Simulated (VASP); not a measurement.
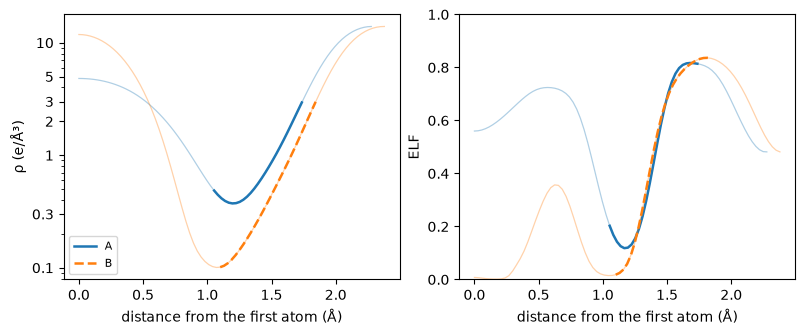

*NaYF4. Valence pseudo-density and ELF along straight lines between neighbouring atoms. Thin, pale parts lie inside the atomic spheres.*

Space group P4/mmm; a cell that goes back to a database of computed crystals (as listed there, or changed since), not necessarily the ambient phase.

Method: VASP, Kohn-Sham DFT of a periodic cell, PBEsol, VASP PAW PBE potentials, recommended.

The density is the valence pseudo-density of a PAW calculation; it isn't the true density close to the nuclei.

### Which curve belongs to which contact (Na–F and Y–F)? The first atom named is at distance zero.

Curve A: Y–F (2.28 Å): the density is about 0.39 e/Å³ at the midpoint; the ELF peaks at about 0.80 in the valence shell of F, 0.6 Å from its nucleus, and drops to about 0.10 between the two atoms: a closed-shell, largely ionic contact. Curve B: Na–F (2.38 Å): ρ at the midpoint is about 0.12 e/Å³; the ELF is about 0.05 at the midpoint; a closed-shell, largely ionic contact.

Cost: the PBEsol single point behind this (6 atoms in its input) took 69 s of wall time on one MPI rank of AMD EPYC 9R45 (Zen 5). The command was `mpirun -np 1 vasp_std > vasp.out`. The host was shared with other jobs.
